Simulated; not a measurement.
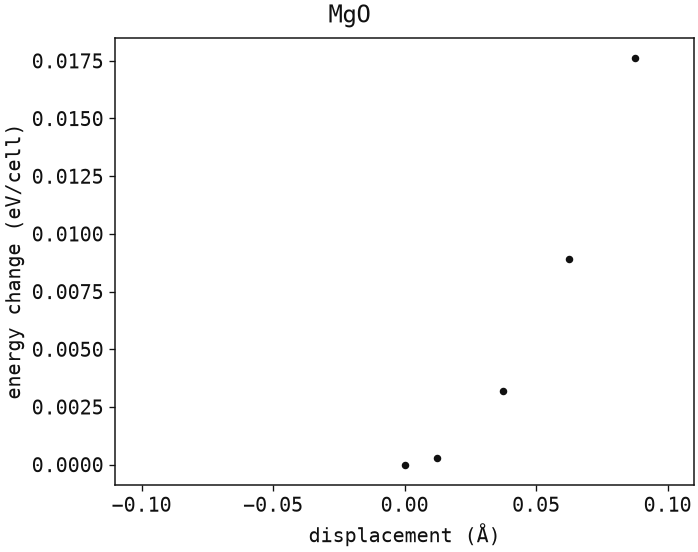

The plot gives the computed energy change against displacement for MgO, space group Fm-3m (No. 225).

Starting cell:
```xyz
2
Lattice="0.0000 2.1351 2.1351 2.1351 0.0000 2.1351 2.1351 2.1351 0.0000" Properties=species:S:1:pos:R:3 pbc="T T T"
Mg    0.0000    0.0000    0.0000
O     2.1351    2.1351    2.1351
```

How it was computed, with an electronic-structure code: all atoms of one element of a crystal moved along a line, all else fixed, by plane-wave density functional theory with PAW datasets, free energies less that of the undisturbed cell; scalar-relativistic. Level: r2SCAN, no spin polarisation.

wave cutoff 500 eV; k mesh 10×10×10; occupations Gaussian; smearing width 0.05 eV; k shift (0, 0, 0) (mesh steps); start as given; moved element O; direction (0, 0, −1) (Cartesian unit vector).

The points at displacement −0.075, −0.025, 0.05 and 0.1 follow from computed ones by symmetry.

The points at displacement −0.1000 Å, −0.0750 Å, −0.0500 Å, −0.0250 Å, 0.0250 Å, 0.0500 Å, 0.0750 Å and 0.1000 Å are left out of the plot. What values does the calculation give there?

```
displacement (Å)  energy change (eV/cell)
         -0.1000                   0.0232
         -0.0750                   0.0128
         -0.0500                   0.0056
         -0.0250                   0.0014
          0.0250                   0.0014
          0.0500                   0.0056
          0.0750                   0.0128
          0.1000                   0.0232
```

Note: reference crystal is not relaxed.

Run times: 9 of the runs behind this (r2SCAN single point; inputs of 2 atoms) took 3.8 to 12 s of wall time each (median 8.7 s), on one thread of Intel Xeon at 2.5 GHz (Skylake/Cascade Lake). Launch command: `dft run input.yaml --threads 1 --pin off --max-ram 2560MiB --backend cpu --events-out ev --progress --plain --runs-dir out`. The hosts were shared with other jobs. The program was a development build.
